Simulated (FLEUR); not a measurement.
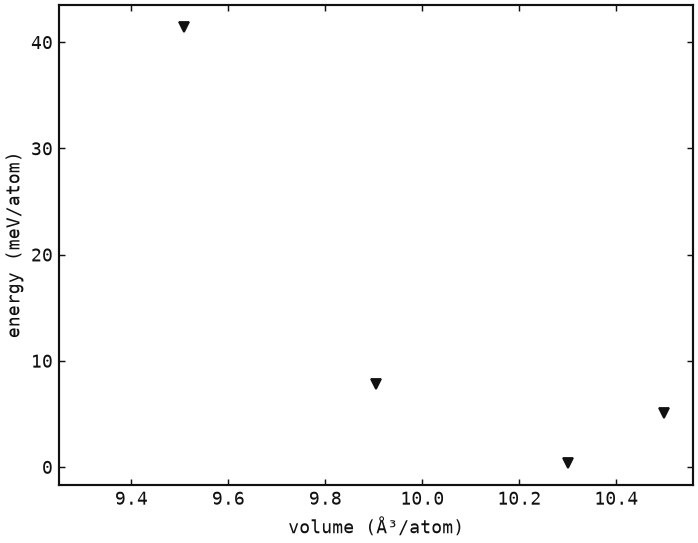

The plot gives the computed energy against volume for HfB₂, space group P6/mmm (No. 191).

Structure:
```
Hf B
1.0
     3.14000    0.00000    0.00000
    -1.57000    2.71932    0.00000
     0.00000    0.00000    3.48000
Hf B
1 2
Direct
  0.00000 0.00000 0.00000
  0.66667 0.33333 0.50000
  0.33333 0.66667 0.50000
```

Method: all-electron LAPW DFT, no spin polarisation; energies at scaled volumes of the given cell, shape and fractions fixed, counted from the fit's minimum, third-order Birch-Murnaghan fit (FLEUR MaX-R8.1 (later development tree)). Level: BLYP.

k mesh 10×10×8; occupations Fermi–Dirac; smearing width 0.05 eV; potentials all electron; program settings basis FLAPW, kmax 4.68 1/bohr.

The point at volume 9.31 Å³/atom is left out of the plot. What does the calculation give there?

| volume (Å³/atom) | energy (meV/atom) |
| --- | --- |
| 9.31 | 69.88 |

Caveats: the atomic fractions, and in a volume scan the shape, are frozen while scaling, which makes layered, chain and framework solids too stiff.
